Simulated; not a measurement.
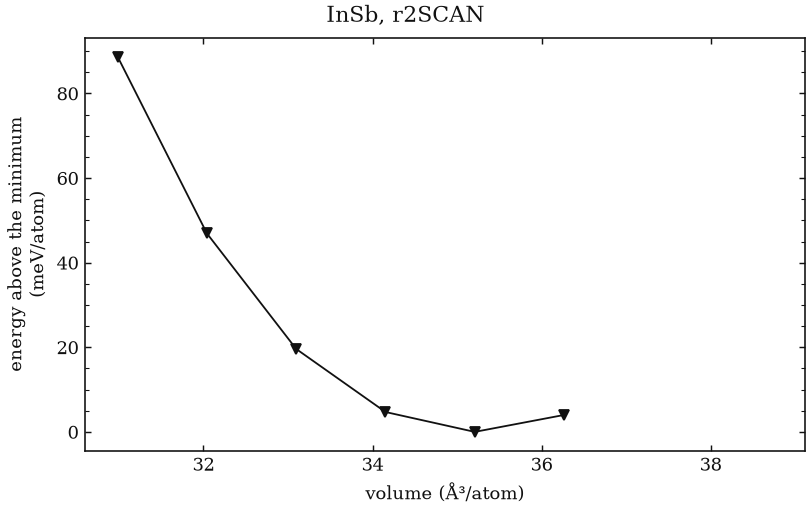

Plotted: energy above the minimum against volume for InSb, space group F-43m (No. 216).

Cell as given: a = 4.635 Å, b = 4.635 Å, c = 4.635 Å, α = 60.00°, β = 60.00°, γ = 60.00°; 2 atoms.

Calculation: third-order Birch-Murnaghan fit to density functional energies at scaled volumes of the given relaxed cell, shape and atoms relaxed at each volume (as far as symmetry leaves them free); energies count from the fitted minimum; plane waves with PAW datasets, Γ-centred k mesh. Level: r2SCAN, no spin polarisation.

```
       setting     value
   wave cutoff    500 eV
        k mesh  12×12×12
   occupations  Gaussian
smearing width    0.1 eV
```

The points at volume 37.322 Å³/atom and 38.730 Å³/atom are left out of the plot. What values does the calculation give there?

```
volume (Å³/atom)  energy above the minimum (meV/atom)
          37.322                                 15.2
          38.730                                 39.4
```

Keep in mind: a crossing between the sampled k points may be missed; the gap is small or closes, and spin-orbit coupling could change it.

Wall-clock times with 2 atoms in the input, where recorded: r2SCAN single point (7 runs), 19 to 22 s each on one thread of Arm Neoverse V1; r2SCAN cell relaxation, 21 s on one thread of Intel Xeon 6975P-C (Granite Rapids). Each time covers all that its run computed. The hosts were shared, so the times are rough. The program was a development build.
